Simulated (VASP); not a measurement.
System: Ir.

The calculation's input:

```
SYSTEM = Ir
PREC = Accurate
ENCUT = 520
EDIFF = 1E-6
ISMEAR = 0
SIGMA = 0.1
LREAL = .False.
LASPH = .True.
NELM = 100
ALGO = Fast
ISIF = 2
LWAVE = .False.
LCHARG = .True.
GGA = PE
LELF = .True.
LVHAR = .True.
NBANDS = 10
ISYM = 0
```

Launched as:

```sh
cat potpaw_PBE.64/Ir/POTCAR > POTCAR
mpirun -np 1 vasp_std > vasp.out
```

Below, planes, directions and counts refer to the conventional cell (a = 2.74 Å, b = 2.74 Å, c = 7.10 Å, α = 90.00°, β = 90.00°, γ = 120.00°).

Space group R-3m; changed on purpose from its base cell (strained and moved within a subgroup); computed pressure about −15 GPa in this cell.

All numbers below come from VASP 6.6.1, Kohn-Sham DFT of a periodic cell, PBE, VASP PAW PBE potentials, recommended.

Predict the valence pseudo-density and electron localisation function between the atoms.

Ir–Ir (2.85 Å): ρ at the midpoint is about 0.35 e/Å³; the ELF is about 0.40 at the midpoint.

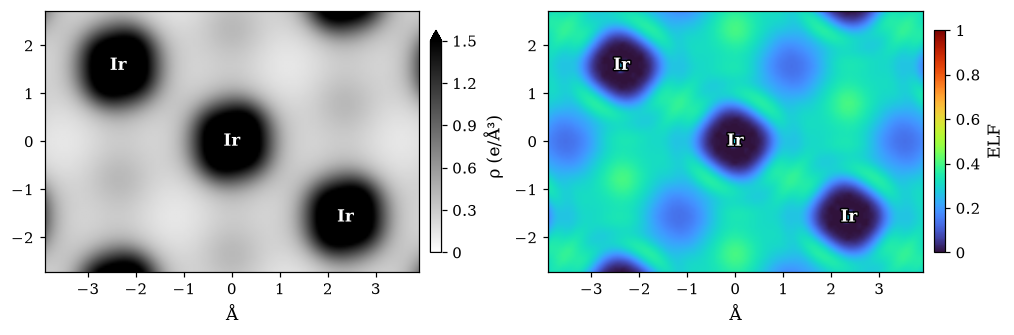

Computed valence pseudo-density and electron localisation function on the (110) plane of the conventional cell, in this order. 

Core electrons are frozen (PAW), and the valence fields are smoothed inside the atomic spheres.

Timing: the PBE single point behind this took 8.6 min of wall time on one MPI rank of AMD EPYC 7R43 (Zen 3). The host was shared with other jobs.
